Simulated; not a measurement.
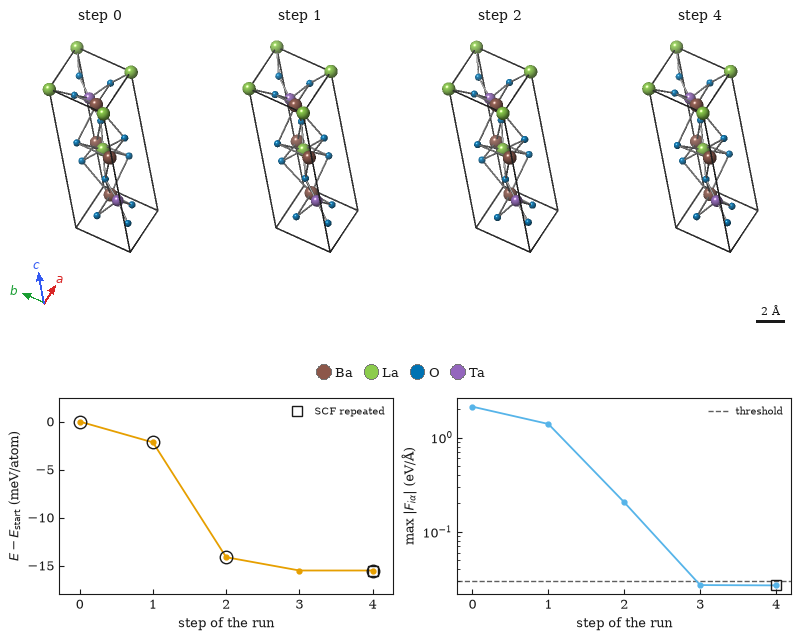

Frames of a relaxation of a crystal of Ba₂LaTaO₆ (set up in P1), marked on the history of the run. A ball-and-stick model of the cell of the calculation, reduced to other axes, seen from a free direction. Lengths and directions refer to the drawn axes.

The calculation used DFT PBE, scalar-relativistic, plane waves, PAW. Set-up: plane-wave cutoff 420 eV; k-point mesh 2 × 2 × 2; occupations gaussian; smearing width 0.02 eV; no spin polarisation; atoms relaxed in a fixed cell; force threshold 0.03 eV/Å; at most 25 steps.

Question: What happens along the run?

Answer: The energy falls by 15.5 meV per atom in 3 accepted moves (4 points after the start). Largest force component: 2.1 eV/Å at the start, 0.027 eV/Å at the end. 1 step only repeated the SCF at the same geometry. The largest move is that of an O atom, 0.19 Å along [−1 −1 −3]. By element the largest moves are O 0.19 Å, Ba 0.10 Å, Ta 0.08 Å, La 0.06 Å. The cell stays as it was. Among the contacts that change: Ba–O 3.106 → 2.851 Å, Ba–O 3.172 → 2.977 Å, Ba–O 3.188 → 2.993 Å, Ba–O 3.004 → 3.181 Å. Among the angles between lasting bonds that change: Ba–O–Ta 89.8° → 96.6°, Ba–O–Ta 93.3° → 87.6°, O–Ta–O 174.2° → 179.9°. The space group stays P1 (No. 1). Cost: 17 s on 8 threads of Arm Neoverse V1, with other jobs on the host, peak memory 1.5 GiB. From step 0 to 1: a Ba atom moves most (0.20 Å), energy −2.2 meV per atom. From step 1 to 2: an O atom moves most (0.20 Å), energy −12.0 meV per atom. From step 2 to 4: O atoms move most (0.10 Å), energy −1.4 meV per atom.

```csv
step,"E − E(0), meV/atom","largest force component, eV/Å",note
0,0.00,2.1234,
1,-2.16,1.3921,
2,-14.12,0.2056,
3,-15.50,0.0273,
4,-15.50,0.0270,"same geometry, SCF repeated"
```
